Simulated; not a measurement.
# BaO2: a jump into a vacancy on the O sites, part 2 of 4

This session takes BaO2 and sets out to estimate the barrier for vacancy migration on the O sites.

DFT PBEsol, scalar-relativistic, plane waves, PAW. Earlier steps stand in the parts before.

**5. The atom set half-way, relaxed in that symmetry**

input.yaml reads:

```yaml
crystal:
  lattice:
    - [0.0, -7.5470746222, 0.0]
    - [7.5470746222, 0.0, 0.0]
    - [-3.7735373111, 3.7735373111, 6.7542951449]
  atoms:
    - { symbol: Ba, position: [0.5, 0.0, 0.0] }
    - { symbol: Ba, position: [0.5, 0.5, 1.0] }
    - { symbol: Ba, position: [0.5, 0.0, 0.5] }
    - { symbol: Ba, position: [0.0, 0.0, 0.0] }
    - { symbol: Ba, position: [0.5, 0.5, 0.5] }
    - { symbol: Ba, position: [0.0, 0.5, 0.0] }
    - { symbol: Ba, position: [0.0, 0.0, 0.5] }
    - { symbol: Ba, position: [0.0, 0.5, 0.5] }
    - { symbol: O, position: [0.1956195303, 0.6956195303, 0.8912390606] }
    - { symbol: O, position: [0.1956195303, 0.1956195303, 0.3912390606] }
    - { symbol: O, position: [0.6956195303, 0.1956195303, 0.8912390606] }
    - { symbol: O, position: [0.1956195303, 0.6956195303, 0.3912390606] }
    - { symbol: O, position: [0.6956195303, 0.6956195303, 0.8912390606] }
    - { symbol: O, position: [0.6956195303, 0.1956195303, 0.3912390606] }
    - { symbol: O, position: [0.6956195303, 0.6956195303, 0.3912390606] }
    - { symbol: O, position: [0.3043804697, 0.3043804697, 0.1087609394] }
    - { symbol: O, position: [0.3043804697, 0.8043804697, 0.1087609394] }
    - { symbol: O, position: [0.25, 0.25, 0.75] }
    - { symbol: O, position: [0.8043804697, 0.3043804697, 0.1087609394] }
    - { symbol: O, position: [0.3043804697, 0.8043804697, 0.6087609394] }
    - { symbol: O, position: [0.8043804697, 0.8043804697, 0.1087609394] }
    - { symbol: O, position: [0.8043804697, 0.3043804697, 0.6087609394] }
    - { symbol: O, position: [0.8043804697, 0.8043804697, 0.6087609394] }
basis:
  ecutwfc: 420
kpoints:
  mp_grid: { grid: [4, 4, 4] }
hamiltonian:
  xc: pbesol
scf:
  occupations: { method: gaussian, width: 0.05 }
output:
  forces: true
  stress: true
  eigenvalues: true
  write_density: true
  write_potential: true
  elf: true
  volumetric_format: npy
relax:
  adjacent_minimum: "off"
  f_tol: 0.02
  max_steps: 60
  escape_saddle: false
```

On the command line:

```sh
> dft run input.yaml --threads 4 --pin off --max-ram 9216MiB --backend cpu --events-out ev --progress --plain --runs-dir out
```

What it wrote:

```text
Warning: output.stress: scf.convergence.dr2_threshold = 1e-7 eV (the SCF's general default) is looser than the 2.3e-9 eV advised for a printed stress (1e-10 eV for each atom of the cell: 23). What an SCF threshold leaves in a stress goes as its square root, and in the free energy as the threshold itself, and one threshold admits the most on a small cell: of the crystals measured, under no hybrid functional and no lock of the moments, on runs that ended without the residual-converged pass, on stresses that held no estimate of that error, the worst erred by over 100 MPa in a component at 1e-7 eV an atom and by under 5 at 1e-10. Every solve of this run answers to scf.convergence.dr2_threshold, and the tensor of one is reported: a single SCF on the reported geometry and on this run's grids (its basis.xc_grid and basis.ecutrho_ratio typed), with scf.convergence.dr2_threshold at 2.3e-9 eV or tighter, prints it and tightens no other solve. Else set scf.convergence.dr2_threshold to 2.3e-9 eV or tighter. The threshold is an SCF's pass mark: one that does not reach it within its budget of iterations ends unconverged, or closes short of it on a stop that the run arms, and scf.convergence.dr2_threshold's page says what that costs each kind of run
Warning: RAYON_NUM_THREADS=4 ignored (pool sized by the plan → 4); use --threads N
Engine: dft, x86_64-unknown-linux-gnu
Pseudopotentials: kind: paw
Pseudopotential: Ba, paw, valence charge 10, recommended cutoff 420 eV (normal), Ba.paw
Pseudopotential: O, paw, valence charge 6, recommended cutoff 420 eV (normal), O.paw
Functional definition: PBEsol
  exchange = pbesol_x
  correlation = pbesol_c
Crystal: 23 atoms, lattice volume = 384.713 Å³
Basis set: ecut = 420 eV, 7463 PW (Γ), exchange–correlation on 108×108×120 points (8 copies of the dense FFT grid, shifted against one another)
Bands: 108, of which v1, the nominal top of the filled ones, is band 85 counted from 1 (84 counted from 0)
Symmetry: 4 space group operations
Space group: C2/m (ITA 12), of the structure as read, at distance tolerance 7.3e-5 Å
k-points: 24 of 64
Non-local potential: Ba, projectors of the file, l = 0: 3, l = 1: 2, l = 2: 2, l = 3: 2
Non-local potential: O, projectors of the file, l = 0: 2, l = 1: 2, l = 2: 1
PAW form: soft (Blöchl's): semilocal exchange-correlation on the pseudo side does not see the compensation charge
PAW frozen core: Ba, regenerated for the run's functional, and the local potential with it (the file was generated under x = pbe(κ = 0.804, μ = 0.2195149727645171), c = pbe(β = 0.06672455060314922))
PAW frozen core: O, regenerated for the run's functional, and the local potential with it (the file was generated under x = pbe(κ = 0.804, μ = 0.2195149727645171), c = pbe(β = 0.06672455060314922))
PAW one-centre angular grid: Ba, 194 points (default); XC on 64 Gauss nodes
PAW one-centre angular grid: O, 110 points (default); XC on 64 Gauss nodes
Initial density: superposition of atomic densities (neutral atoms: chi_scale 0, normalization atom), corrected by the library's trained network
Initial wavefunctions: pseudopotential atomic-orbital guess
Functional: x = pbesol(κ = 0.804, μ = 0.12345679012345678), c = pbesol(β = 0.046)
SCF iter   1: F=—  HF=-55319.117097 eV  |F-HF|=—  |Δ(HF+E_count)|=         —  Δρ=2.56e-2  dr2=2.80e0  ethr=1.77e-3  ⟨swp⟩=6.6  Hψ=12053  notcnv=0  defer=250
preconditioner: auto → LDOS  [metal: Δε(μ)=0.009 eV  Ē_g=12.982 eV  σ=0.050 eV  W_gap=0.10  n_scr=88 (ndim 8)  ℏωp=23.5 eV  f_vac=0.014  D(μ)=12.56/eV (n_scr^D=88)  β→1.0]
SCF iter   2: F=—  HF=-55318.897051 eV  |F-HF|=—  |Δ(HF+E_count)|=   2.20e-1  Δρ=2.48e-2  dr2=1.34e0  ethr=1.64e-3  ⟨swp⟩=3.0  Hψ=5034  notcnv=0  defer=377
preconditioner: auto → Kerker (q_TF=auto, 2.381 Å⁻¹)  [metal: Δε(μ)=0.012 eV  Ē_g=13.091 eV  σ=0.050 eV  W_gap=0.13  n_scr=88 (ndim 8)  ℏωp=23.5 eV  f_vac=0.008  D(μ)=25.25/eV (n_scr^D=262)  β→0.5]
SCF iter   3: F=—  HF=-55318.785104 eV  |F-HF|=—  |Δ(HF+E_count)|=   1.12e-1  Δρ=1.48e-2  dr2=1.12e0  ethr=7.89e-4  ⟨swp⟩=3.0  Hψ=4217  notcnv=0  defer=377
SCF iter   4: F=—  HF=-55318.724788 eV  |F-HF|=—  |Δ(HF+E_count)|=   6.03e-2  Δρ=7.15e-3  dr2=2.67e-1  ethr=6.56e-4  ⟨swp⟩=1.6  Hψ=2998  notcnv=0  defer=366
SCF iter   5: F=—  HF=-55318.716688 eV  |F-HF|=—  |Δ(HF+E_count)|=   8.10e-3  Δρ=2.65e-3  dr2=3.49e-2  ethr=1.57e-4  ⟨swp⟩=1.1  Hψ=2290  notcnv=0  defer=367
SCF iter   6: F=—  HF=-55318.710989 eV  |F-HF|=—  |Δ(HF+E_count)|=   5.70e-3  Δρ=1.32e-3  dr2=8.63e-3  ethr=2.06e-5  ⟨swp⟩=2.1  Hψ=2732  notcnv=0  defer=367
SCF iter   7: F=—  HF=-55318.709758 eV  |F-HF|=—  |Δ(HF+E_count)|=   1.23e-3  Δρ=5.58e-4  dr2=2.10e-3  ethr=5.08e-6  ⟨swp⟩=1.0  Hψ=2248  notcnv=0  defer=367
SCF iter   8: F=—  HF=-55318.709474 eV  |F-HF|=—  |Δ(HF+E_count)|=   2.84e-4  Δρ=4.92e-4  dr2=9.27e-4  ethr=1.23e-6  ⟨swp⟩=2.2  Hψ=2974  notcnv=0  defer=367
SCF iter   9: F=—  HF=-55318.709443 eV  |F-HF|=—  |Δ(HF+E_count)|=   3.06e-5  Δρ=2.67e-4  dr2=3.07e-4  ethr=5.45e-7  ⟨swp⟩=1.0  Hψ=2256  notcnv=0  defer=368
SCF iter  10: F=-55318.709426 eV  HF=-55318.709432 eV  |F-HF|=5.98e-6  |Δ(HF+E_count)|=   1.14e-5  Δρ=6.42e-5  dr2=9.29e-6  ethr=5.88e-9  ⟨swp⟩=18.4  Hψ=25712  notcnv=0
SCF 1 converged in 10 iterations: F = -55318.709426 eV  dr2 = 9.29e-6
relax step   1: F+E_penalty+E_count = -55318.70942616 eV  Δ(F+E_penalty+E_count) = +0.000e0 eV  max|allowed force component| = 1.986e0 eV/Å  Δτ_max = 0.0000 Å  (10 SCF iters, dr2 threshold 1.00e-5 eV, accepted)
[... from here on, the SCF cycles and remarks between the steps are left out ...]
relax step   2: F+E_penalty+E_count = -55319.41369327 eV  Δ(F+E_penalty+E_count) = -7.043e-1 eV  max|allowed force component| = 7.432e-1 eV/Å  Δτ_max = 0.1948 Å  (12 SCF iters, dr2 threshold 1.00e-4 eV, accepted)
relax step   3: F+E_penalty+E_count = -55319.68566667 eV  Δ(F+E_penalty+E_count) = -2.720e-1 eV  max|allowed force component| = 3.175e-1 eV/Å  Δτ_max = 0.0892 Å  (10 SCF iters, dr2 threshold 3.45e-5 eV, accepted)
relax step   4: F+E_penalty+E_count = -55319.72304730 eV  Δ(F+E_penalty+E_count) = -3.738e-2 eV  max|allowed force component| = 2.789e-1 eV/Å  Δτ_max = 0.1283 Å  (9 SCF iters, dr2 threshold 1.41e-5 eV, accepted)
relax step   5: F+E_penalty+E_count = -55319.76778967 eV  Δ(F+E_penalty+E_count) = -4.474e-2 eV  max|allowed force component| = 8.719e-2 eV/Å  Δτ_max = 0.0873 Å  (8 SCF iters, dr2 threshold 1.42e-5 eV, accepted)
relax step   6: F+E_penalty+E_count = -55319.77571805 eV  Δ(F+E_penalty+E_count) = -7.928e-3 eV  max|allowed force component| = 4.145e-2 eV/Å  Δτ_max = 0.0578 Å  (10 SCF iters, dr2 threshold 7.43e-7 eV, accepted)
relax step   7: F+E_penalty+E_count = -55319.79647982 eV  Δ(F+E_penalty+E_count) = -2.076e-2 eV  max|allowed force component| = 9.222e-2 eV/Å  Δτ_max = 0.1112 Å  (12 SCF iters, accepted)
relax step   8: F+E_penalty+E_count = -55319.93762443 eV  Δ(F+E_penalty+E_count) = -1.411e-1 eV  max|allowed force component| = 4.177e-1 eV/Å  Δτ_max = 0.1946 Å  (7 SCF iters, dr2 threshold 1.92e-6 eV, accepted)
relax step   9: F+E_penalty+E_count = -55320.08027159 eV  Δ(F+E_penalty+E_count) = -1.426e-1 eV  max|allowed force component| = 3.888e-1 eV/Å  Δτ_max = 0.1963 Å  (6 SCF iters, dr2 threshold 1.00e-4 eV, accepted)
relax step  10: F+E_penalty+E_count = -55320.15146855 eV  Δ(F+E_penalty+E_count) = -7.120e-2 eV  max|allowed force component| = 2.346e-1 eV/Å  Δτ_max = 0.1369 Å  (6 SCF iters, dr2 threshold 1.00e-4 eV, accepted)
relax step  11: F+E_penalty+E_count = -55320.18720723 eV  Δ(F+E_penalty+E_count) = -3.574e-2 eV  max|allowed force component| = 7.056e-2 eV/Å  Δτ_max = 0.0523 Å  (6 SCF iters, dr2 threshold 2.00e-5 eV, accepted)
relax step  12: F+E_penalty+E_count = -55320.19067764 eV  Δ(F+E_penalty+E_count) = -3.470e-3 eV  max|allowed force component| = 7.366e-2 eV/Å  Δτ_max = 0.0334 Å  (6 SCF iters, dr2 threshold 4.50e-7 eV, accepted)
relax step  13: F+E_penalty+E_count = -55320.19550924 eV  Δ(F+E_penalty+E_count) = -4.832e-3 eV  max|allowed force component| = 4.011e-2 eV/Å  Δτ_max = 0.0240 Å  (6 SCF iters, dr2 threshold 4.91e-7 eV, accepted)
relax step  14: F+E_penalty+E_count = -55320.19687633 eV  Δ(F+E_penalty+E_count) = -1.367e-3 eV  max|allowed force component| = 6.442e-3 eV/Å  Δτ_max = 0.0124 Å  (6 SCF iters, dr2 threshold 4.77e-7 eV, accepted)
relax step  15: F+E_penalty+E_count = -55320.19687634 eV  Δ(F+E_penalty+E_count) = -5.559e-9 eV  max|allowed force component| = 6.437e-3 eV/Å  Δτ_max = 0.0000 Å  (6 SCF iters, accepted)
SCF converged after 6 iterations
Free energy (F): -55320.196876 eV
Harris-Foulkes:  -55320.196876 eV  (|F-HF|=1.46e-11)
Internal energy: -55320.196876 eV  (E = F + TS)
E sigma→0 (E₀):  -55320.196876 eV
Fermi energy:    9.362786 eV
--- Per-component energies (eV) ---
  E_band       = -212.233470
  E_kinetic    = 3969.874663
  E_local      = -7431.521915  (includes V_loc(G=0)·N_el)
  E_nonlocal   = 1195.026574
  E_hartree    = 2686.607432
  E_xc         = -2437.750101
  E_vxc        = -2500.201091  (∫ρ·V_xc dr)
  E_paw        = -43398.765450  (= ΣΔE_a)
  E_vpaw       = -818.662131  (= ΣTr[D̂ρ^β])
  E_aug_tail   = 0.035583  (compensation charges beyond the density's cutoff)
  E_ewald      = -9905.444446
  E_core_change = 1.740784  (= ΣΔE_core)
  E_smearing   = -0.000000  (= −TS)
  E_closure    = 0.000000  (closes the sum)
  Σ components = -55320.196876   (vs F -55320.196876, Δ=0.00e0)
--- Forces (eV/Å), atoms counted from 1 ---
  atom   1  Ba     0.00001852    -0.00157879    -0.00033424
  atom   2  Ba     0.00327766    -0.00327766     0.00643746
  atom   3  Ba    -0.00157879     0.00001852     0.00033424
  atom   4  Ba     0.00203403    -0.00203403     0.00197362
  atom   5  Ba    -0.00203403     0.00203403    -0.00197362
  atom   6  Ba     0.00157879    -0.00001852    -0.00033424
  atom   7  Ba    -0.00327766     0.00327766    -0.00643746
  atom   8  Ba    -0.00001852     0.00157879     0.00033424
  atom   9  O      0.00018920    -0.00104929     0.00042264
  atom  10  O      0.00151847    -0.00151847     0.00408232
  atom  11  O      0.00104929    -0.00018920     0.00042264
  atom  12  O      0.00278647    -0.00123161     0.00118611
  atom  13  O      0.00081229    -0.00081229    -0.00120282
  atom  14  O      0.00123161    -0.00278647     0.00118611
  atom  15  O      0.00428365    -0.00428365    -0.00101780
  atom  16  O     -0.00151847     0.00151847    -0.00408232
  atom  17  O     -0.00278647     0.00123161    -0.00118611
  atom  18  O     -0.00000000     0.00000000     0.00000000
  atom  19  O     -0.00123161     0.00278647    -0.00118611
  atom  20  O     -0.00018920     0.00104929    -0.00042264
  atom  21  O     -0.00428365     0.00428365     0.00101780
  atom  22  O     -0.00104929     0.00018920    -0.00042264
  atom  23  O     -0.00081229     0.00081229     0.00120282
  max |Σ_I F_I| component: 8.67e-19 eV/Å
--- Stress (GPa, compression-positive) ---
        0.875769      -0.604217       0.935578
       -0.604217       0.875769      -0.935578
        0.935578      -0.935578       0.515943
  P = ⅓ Tr σ = 0.7558 GPa (7.558 kbar)
--- Band table (eV; the first three rows and the last of 24) ---
  k-point 0: bands = ["-17.4354", "-17.2581", "-17.1046", "-17.1044", "-17.0980", "-17.0680", "-16.8944", "-16.8336", "-12.8136", "-12.7541", "-12.6571", "-12.6518", "-12.3949", "-12.3031", "-8.9590", "-7.5490", "-6.8483", "-6.4386", "-6.1726", "-6.1436", "-5.8462", "-5.8314", "-5.7845", "-3.4505", "-3.3872", "-3.1024", "-3.0313", "-2.7038", "-2.6767", "-2.6652", "-2.5670", "-2.3660", "-2.3526", "-2.3246", "-2.2885", "-2.1635", "-2.1237", "-2.0879", "-2.0756", "-2.0655", "-1.8834", "-1.8154", "-1.8028", "-1.8012", "-1.7786", "-1.6909", "-1.3865", "2.3781", "2.9079", "2.9807", "3.2055", "3.5542", "3.5604", "3.7882", "3.7939", "3.8014", "3.8020", "4.0549", "4.0880", "4.1045", "4.3524", "4.7896", "5.2030", "5.2259", "5.2676", "5.2690", "6.1419", "6.5946", "6.8481", "6.8615", "7.2917", "7.4865", "7.5579", "7.5757", "7.5963", "7.7830", "7.9666", "8.0547", "8.1376", "8.1635", "8.1718", "8.2536", "8.2590", "8.4459", "8.5146", "10.3242", "11.0895", "11.7791", "12.0194", "12.0194", "12.2437", "12.3641", "13.0016", "13.2477", "13.4842", "13.6744", "13.6787", "13.7744", "13.8945", "14.2344", "14.3508", "14.6166", "14.7060", "14.8044", "14.8121", "14.8331", "14.8560", "15.2424"]
[... 3 lines left out ...]
--- Relaxed structure (15 steps of the walk, 15 accepted, 0 SCFs on fresh bases) ---
  F+E_penalty+E_count = -55320.19687634 eV   max|allowed force component| = 6.437e-3 eV/Å
  atoms:
    - { symbol: Ba, position: [0.4988046598915795, 0.013629535088919604, -0.011228255129241787] }
    - { symbol: Ba, position: [0.5293156125603269, 0.5293156125603269, 1.0240202083096448] }
    - { symbol: Ba, position: [0.4863704649110804, 0.0011953401084204285, 0.5112282551292417] }
    - { symbol: Ba, position: [1.7821888008774482e-5, 1.782188800877535e-5, -0.011220244855807493] }
    - { symbol: Ba, position: [0.4999821781119912, 0.4999821781119912, 0.5112202448558074] }
    - { symbol: Ba, position: [0.013629535088919613, 0.4988046598915795, -0.011228255129241785] }
    - { symbol: Ba, position: [-0.029315612560326804, -0.029315612560326804, 0.47597979169035537] }
    - { symbol: Ba, position: [0.0011953401084204285, 0.4863704649110804, 0.5112282551292417] }
    - { symbol: O, position: [0.2061269238700406, 0.7152941388982441, 0.8984460531681742] }
    - { symbol: O, position: [0.252371992834716, 0.252371992834716, 0.5195380579412525] }
    - { symbol: O, position: [0.7152941388982441, 0.2061269238700406, 0.8984460531681742] }
    - { symbol: O, position: [0.19309560622852134, 0.6778572450823137, 0.38432721086825755] }
    - { symbol: O, position: [0.7022414401677357, 0.7022414401677357, 0.8880872364446787] }
    - { symbol: O, position: [0.6778572450823137, 0.19309560622852134, 0.38432721086825755] }
    - { symbol: O, position: [0.6819538918510006, 0.6819538918510006, 0.3961325926960846] }
    - { symbol: O, position: [0.24762800716528396, 0.24762800716528396, -0.019538057941252462] }
    - { symbol: O, position: [0.30690439377147855, 0.8221427549176861, 0.11567278913174239] }
    - { symbol: O, position: [0.25, 0.25, 0.75] }
    - { symbol: O, position: [0.8221427549176861, 0.30690439377147855, 0.11567278913174239] }
    - { symbol: O, position: [0.2938730761299593, 0.7847058611017558, 0.6015539468318256] }
    - { symbol: O, position: [0.8180461081489996, 0.8180461081489996, 0.10386740730391543] }
    - { symbol: O, position: [0.7847058611017558, 0.2938730761299593, 0.6015539468318256] }
    - { symbol: O, position: [0.7977585598322641, 0.7977585598322641, 0.6119127635553211] }
```

Run time: 3.8 min. Hardware: 4 threads of Intel Xeon 6975P-C (Granite Rapids), shared host; peak memory 1.7 GiB.

The steps of the relaxation:

```
step  energy from step 1 (eV/cell)  largest force component (eV/Å)
   1                        0.0000                          1.9857
   2                       -0.7043                          0.7432
   3                       -0.9762                          0.3175
   4                       -1.0136                          0.2789
   5                       -1.0584                          0.0872
   6                       -1.0663                          0.0414
   7                       -1.0871                          0.0922
   8                       -1.2282                          0.4177
   9                       -1.3708                          0.3888
  10                       -1.4420                          0.2346
  11                       -1.4778                          0.0706
  12                       -1.4813                          0.0737
  13                       -1.4861                          0.0401
  14                       -1.4875                          0.0064
  15                       -1.4875                          0.0064
```

Step 1 is the start.

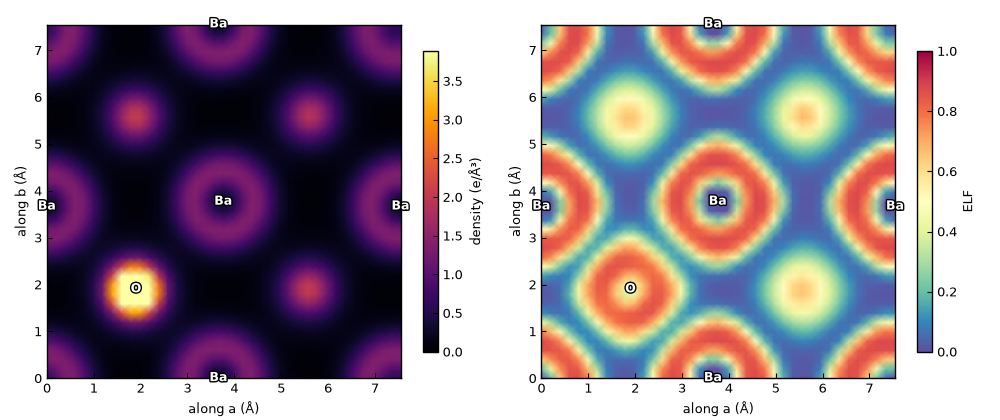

Density (left) and ELF (right) in a lattice plane of the grid's cell (edges 7.55 and 7.55 Å, at 0.511 of the third edge), which holds Ba and O. Only atoms in the plane are labelled; the density scale stops at 3.89 e/Å³. Both are smooth fields of the valence electrons: close to the nuclei they are not physical.

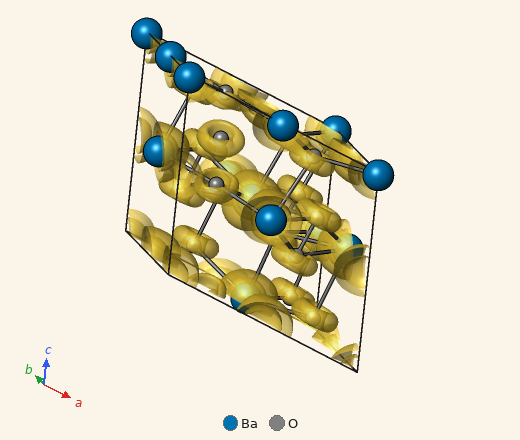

Surface of ELF = 0.83, drawn in one cell.

Maxima of ELF outside the ion cores: 0.90 beside O, off the lines to its neighbours, 0.6 Å from O; 0.89 in the shell around O, 0.6 Å from O; 0.70 on the O–O line, 0.7 Å from O.

(Part 2 of 4 ends here.)
